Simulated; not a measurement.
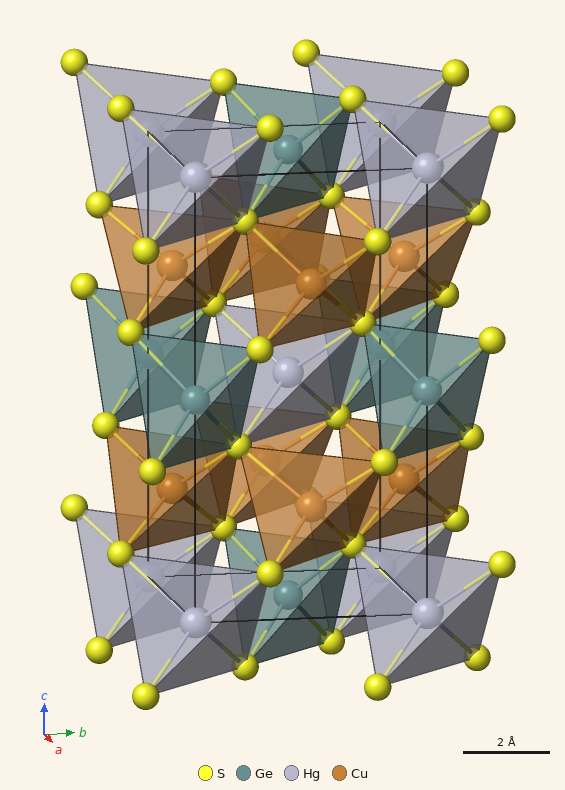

The figure gives a polyhedral picture of the atoms, viewed slightly off an axis. The conventional unit cell is drawn as a box. Some neighbours outside the box are added. Cell: a = 5.50 Å, b = 5.50 Å, c = 10.57 Å, α = 90.00°, β = 90.00°, γ = 90.00°.

About the cell: it is a structure as deposited in the Crystallography Open Database, scaled to 100.8 % of the listed volume, and it is unrelaxed. A calculation with the program used it as input.

Summary of the structure:

Answer. This is Cu2HgGeS4. It belongs to space group I-42m (No. 121) and has a body-centred tetragonal lattice. With Z = 2, the cell contains 4 Cu, 2 Hg, 2 Ge, 8 S. The polyhedra are CuS4 tetrahedra, GeS4 tetrahedra and HgS4 tetrahedra; they share corners. The coordination shell of S holds two Cu, one Ge and one Hg in a distorted tetrahedral arrangement (about 2.3 Å to Cu, 2.3 Å to Ge, 2.5 Å to Hg). Ge bonds to four S in a tetrahedral arrangement at about 2.3 Å. The neighbours of Hg are four S in a tetrahedral arrangement at about 2.5 Å. Cu bonds to four S in a tetrahedral arrangement at about 2.3 Å. The bonds build a three-dimensional framework.

Electronic-structure method: DFT, PAW plane waves, r2SCAN+U. Parameters: plane waves up to 500 eV, k-points about 0.23 Å⁻¹ apart, Gaussian smearing of 0.053 eV, U_eff = 3.88 eV on Cu d, no spin polarisation.

Predict the gap.

Answer. A semiconductor at this level, with a gap of 0.70 eV on the k-mesh.

What are the atomic charges by Bader's partition?

Answer. Cu +0.50 e; Hg +0.61 e; Ge +1.34 e; S -0.74 e.

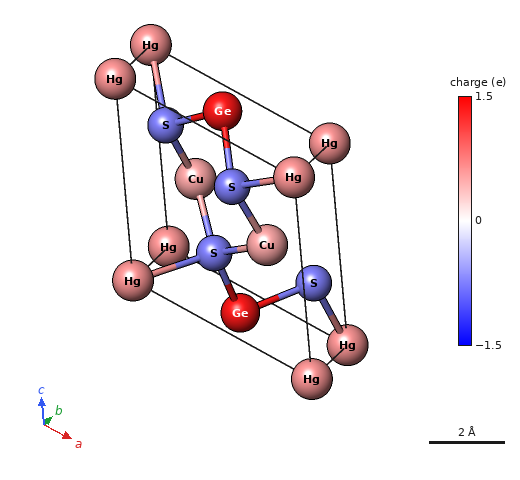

The atoms coloured by those charges. The run's cell of 8 atoms is drawn in a reduced setting, so axes and origin can differ from the first picture.

Has the structure come to rest?

Answer. No. The largest force is 0.70 eV/Å, on S. The pressure is 0.0 GPa, close to zero.

Run time: the run behind this (8 atoms in its input) needed 2.8 min of wall time on one thread (processor not recorded). The program was a development build.
